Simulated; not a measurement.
```cif
data_structure
_symmetry_space_group_name_H-M 'P 1'
_symmetry_Int_Tables_number 1
_cell_length_a 5.6843
_cell_length_b 5.6843
_cell_length_c 6.0328
_cell_angle_alpha 90.000
_cell_angle_beta 118.107
_cell_angle_gamma 90.000
_cell_volume 171.94
loop_
_atom_site_label
_atom_site_type_symbol
_atom_site_fract_x
_atom_site_fract_y
_atom_site_fract_z
_atom_site_occupancy
Hf1 Hf 0.50000 0.50000 0.00000 1
Hf2 Hf 0.00000 0.00000 0.00000 1
Hf3 Hf 0.00000 0.75000 0.50000 1
Hf4 Hf 0.50000 0.25000 0.50000 1
O1 O 0.79828 0.75000 0.09655 1
O2 O 0.29828 0.25000 0.09655 1
O3 O 0.29828 0.50000 0.59655 1
O4 O 0.79828 0.00000 0.59655 1
O5 O 0.20172 0.75000 0.90345 1
O6 O 0.70172 0.25000 0.90345 1
O7 O 0.70172 0.50000 0.40345 1
O8 O 0.20172 0.00000 0.40345 1
```

Space group I4₁/amd; a cell that goes back to a database of computed crystals (as listed there, or changed since), not necessarily the ambient phase.

Theory: DFT PBE, scalar-relativistic, plane waves, PAW.

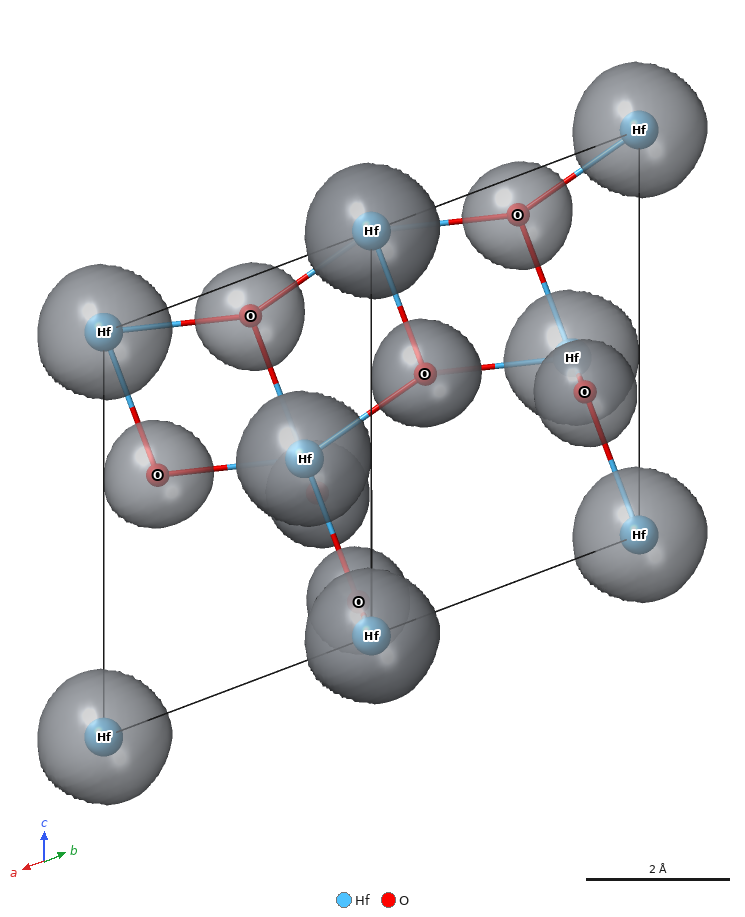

HfO₂. Isosurface of the valence pseudo-density at 1 e/Å³ (grey), seen along [110]. Sticks mark near contacts.

> What does this surface tell about the bonding?

At this value the density breaks into separate islands; it holds about 80 % of the electrons treated as valence (semicore included). It bridges none of the near contacts. It is pinched off along the shortest Hf–O (2.07 Å) and Hf–O (2.15 Å) contacts. On the grid the lowest density along these lines, outside the cores, is 0.73 e/Å³ (Hf–O, 2.07 Å) and 0.61 e/Å³ (Hf–O, 2.15 Å).

> Does the calculation make it a metal, or give it a gap?

It is gapped, with a Kohn–Sham gap of 4.4 eV on the k-point mesh (the band edges may lie off the mesh, which would make the gap smaller).

Time and hardware: a run of the PBE cell relaxation behind this (12 atoms in its input) took 42 s (wall time) on 2 threads of Intel Xeon Platinum 8375C (Ice Lake), with a peak memory of 0.86 GiB. Command: `dft run input.yaml --threads 2 --pin off --max-ram 5120MiB --backend cpu --events-out ev --progress --plain --runs-dir out`. The host was shared, so the time is rough. The program was a development build.
